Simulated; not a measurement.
# A series of single points on AlNi

System: AlNi (Pm-3m, 2 atoms in the cell).
Method: DFT PBE, scalar-relativistic, plane waves, PAW, no spin polarisation.

The 5 runs differ only in the geometry, by an even scaling of the cell at fixed fractional positions. The structure derives from an entry of the Crystallography Open Database.

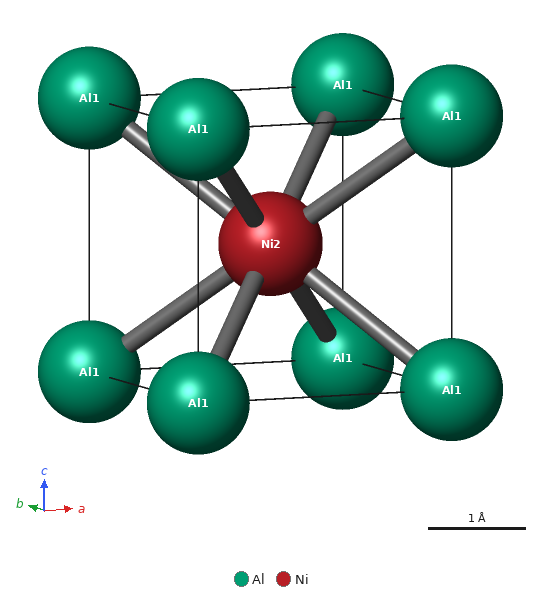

Figure 1. The structure of run 3 (ball-and-stick view of the cell of the calculation, seen slightly off an axis; atoms are numbered from 1 in the order of the input).

**Input of run 3**
```yaml
crystal:
  lattice:
    - [2.8638584679, 0.0, 0.0]
    - [0.0, 2.8638584679, 0.0]
    - [0.0, 0.0, 2.8638584679]
  atoms:
    - { symbol: Al, position: [0.0, 0.0, 0.0] }
    - { symbol: Ni, position: [0.5, 0.5, 0.5] }
basis:
  ecutwfc: 420
kpoints:
  mp_grid: { grid: [14, 14, 14] }
hamiltonian:
  xc: pbe
scf:
  occupations: { method: gaussian, width: 0.1 }
output:
  forces: true
  stress: true
  eigenvalues: true
```

Command:
```bash
dft run input.yaml --threads 1 --pin off --max-ram 2560MiB --backend cpu --events-out ev --progress --plain --runs-dir out
```

Lattice vectors (Å) and fractional positions of run 3:
```
   2.863858    0.000000    0.000000
   0.000000    2.863858    0.000000
   0.000000    0.000000    2.863858
Al  0.000000  0.000000  0.000000
Ni  0.500000  0.500000  0.500000
```

Run 2 differs from it as follows:
```diff
-    - [2.8638584679, 0.0, 0.0]
-    - [0.0, 2.8638584679, 0.0]
-    - [0.0, 0.0, 2.8638584679]
+    - [2.8035486963, 0.0, 0.0]
+    - [0.0, 2.8035486963, 0.0]
+    - [0.0, 0.0, 2.8035486963]
```

**Results, with one run withheld**

```tsv
run	volume per atom (Å³)	free energy per atom, from the lowest run given (meV)	pressure (GPa)
1	10.655	103.85	26.90
2	11.018	?	?
3	11.744	0.67	5.21
4	12.471	0.00	−4.40
5	12.834	14.35	−8.16
```

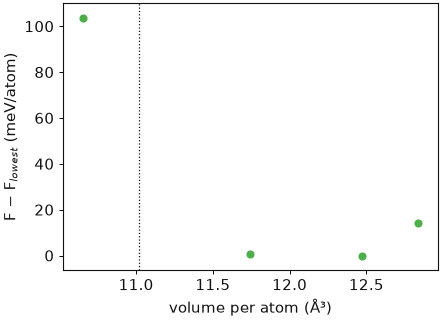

Figure 2. Free energy per atom of the runs given; the dotted line marks run 2.

Estimate the energy of run 2 from the others.

A quadratic polynomial in V^(−2/3) (the Birch–Murnaghan form), fitted to the 4 runs given, misses them by at most 0.12 meV per atom. With x = V^(−2/3) − 0.19211 Å⁻², it reads F = −2.8063 + 1909.7 x + 3.81e+05 x² (meV per atom). At run 2 it gives 52.97 meV per atom, and the run itself gives 52.70. The slope of the fit gives a pressure −dF/dV of 18.43 GPa there, and the run prints 18.46 GPa. The fit has its minimum at 12.112 Å³ per atom, where V d²F/dV² gives 161 GPa: the bulk modulus at this level, since symmetry fixes the shape and the positions.

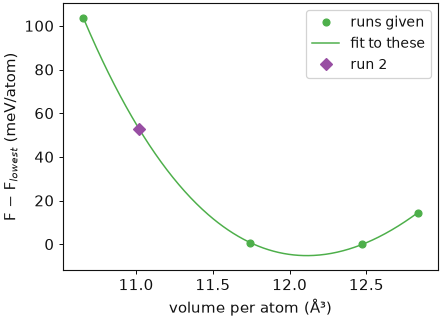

Figure 3. The fit and the withheld run.

**Output, shortened to warnings, some set-up lines, iterations and results (run 2)**
```
Basis set: ecut = 420 eV, 437 PW (Γ), exchange–correlation on 40×40×40 points (8 copies of the dense FFT grid, shifted against one another)
Symmetry: 48 space group operations
k-points: 120 of 2744
Initial density: superposition of atomic densities (neutral atoms: chi_scale 0, normalization atom), corrected by the library's trained network
[...]
SCF iter   1: F=—  HF=-6378.416143 eV  |F-HF|=—  |Δ(HF+E_count)|=         —  Δρ=5.36e-3  dr2=3.50e-3  ethr=1.77e-3  ⟨swp⟩=4.8  Hψ=8228  notcnv=0
SCF iter   2: F=—  HF=-6378.415908 eV  |F-HF|=—  |Δ(HF+E_count)|=   2.35e-4  Δρ=2.85e-3  dr2=1.17e-3  ethr=1.67e-5  ⟨swp⟩=1.1  Hψ=2789  notcnv=0  defer=1
SCF iter   3: F=—  HF=-6378.415768 eV  |F-HF|=—  |Δ(HF+E_count)|=   1.40e-4  Δρ=3.83e-4  dr2=2.21e-5  ethr=5.56e-6  ⟨swp⟩=1.1  Hψ=1765  notcnv=0  defer=7
SCF iter   4: F=—  HF=-6378.415877 eV  |F-HF|=—  |Δ(HF+E_count)|=   1.09e-4  Δρ=1.14e-4  dr2=1.08e-6  ethr=1.05e-7  ⟨swp⟩=2.2  Hψ=2775  notcnv=0  defer=8
SCF iter   5: F=-6378.415877 eV  HF=-6378.415877 eV  |F-HF|=3.39e-9  |Δ(HF+E_count)|=   1.27e-8  Δρ=1.04e-5  dr2=2.31e-9  ethr=5.15e-9  ⟨swp⟩=2.4  Hψ=2546  notcnv=0  defer=8
SCF iter   6: F=-6378.415877 eV  HF=-6378.415877 eV  |F-HF|=4.27e-11  |Δ(HF+E_count)|=   4.04e-9  Δρ=1.86e-6  dr2=1.02e-10  ethr=1.10e-11  ⟨swp⟩=3.2  Hψ=6161  notcnv=0
SCF 1 converged in 6 iterations: F = -6378.415877 eV  dr2 = 1.02e-10
SCF converged after 6 iterations
Free energy (F): -6378.415877 eV
Harris-Foulkes:  -6378.415877 eV  (|F-HF|=4.27e-11)
Internal energy: -6378.410923 eV  (E = F + TS)
E sigma→0 (E₀):  -6378.413400 eV
Entropy (-TS):   -0.004954 eV (-2.477 meV/atom)
Fermi energy:    15.414693 eV
--- Per-component energies (eV) ---
  E_band       = -310.968495
  E_kinetic    = 314.323324
  E_local      = -4331.016801  (includes V_loc(G=0)·N_el)
  E_nonlocal   = 647.329542
  E_hartree    = 1867.426565
  E_xc         = -127.765190
  E_vxc        = -142.594233  (∫ρ·V_xc dr)
  E_paw        = -2099.884951  (= ΣΔE_a)
  E_vpaw       = -533.864488  (= ΣTr[D̂ρ^β])
  E_aug_tail   = 0.000568  (compensation charges beyond the density's cutoff)
  E_ewald      = -2648.823980
  E_smearing   = -0.004954  (= −TS)
  E_closure    = -0.000000  (closes the sum)
  Σ components = -6378.415877   (vs F -6378.415877, Δ=0.00e0)
--- Forces (eV/Å), atoms counted from 1 ---
  atom   1  Al    -0.00000000    -0.00000000     0.00000000
  atom   2  Ni     0.00000000     0.00000000     0.00000000
  max |Σ_I F_I| component: 6.16e-29 eV/Å
--- Stress (GPa, compression-positive) ---
       18.461823       0.000000       0.000000
        0.000000      18.461823       0.000000
        0.000000       0.000000      18.461823
  P = ⅓ Tr σ = 18.4618 GPa (184.618 kbar)
```

Notes: The run has no spin polarisation, so a magnetic state may lie lower.

Cost: 5 timed runs behind this (PBE single point; inputs of 2 atoms) took 1.9 to 2.8 s of wall time each (median 2.6 s), on one thread of Intel Xeon Platinum 8375C (Ice Lake). The hosts were shared with other jobs. The program was a development build.
